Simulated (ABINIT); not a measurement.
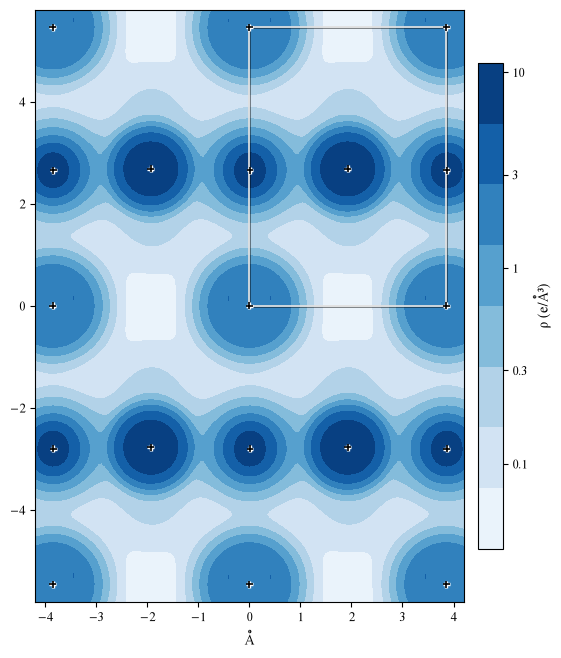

The valence charge density (pseudo) on a plane through atoms (crosses mark nuclei in the plane).

The calculation used Kohn-Sham DFT of a periodic cell, PBE, JTH PAW PBE v2.0 in ABINIT.

Candidates:
A. MoS₂, a = 3.16 Å, b = 3.16 Å, c = 6.41 Å, α = 75.74°, β = 75.74°, γ = 60.00°. Space group P1; not relaxed (largest force 1.2 eV/Å); computed pressure about 2 GPa in this cell.
B. Sb, a = 3.14 Å, b = 3.16 Å, c = 3.18 Å, α = 92.86°, β = 90.31°, γ = 92.05°. Space group P-1; computed pressure about −2 GPa in this cell.
C. SrGeO₃, a = 3.86 Å, b = 3.86 Å, c = 3.86 Å, α = 90.00°, β = 90.00°, γ = 90.00°. Space group P1; a structure from a database of computed crystals, not necessarily the ambient phase; not relaxed (largest force 1.1 eV/Å).

Which candidate gave the map?

Candidate C: SrGeO₃ on the (011̄) plane of the conventional cell, which holds Sr, Ge and O. Sr–O (2.66 Å): the density is about 0.19 e/Å³ at the midpoint. Ge–O (1.94 Å): ρ at the midpoint is about 0.78 e/Å³.

Cost: 3 timed runs behind this (PBE single point) needed 29 s to 24 min of wall time each, on one thread of various AMD EPYC, Arm Neoverse and Intel Xeon processors. Launch command: `abinit run.abi > log 2>&1`. The hosts were shared with other jobs, which can slow a run.
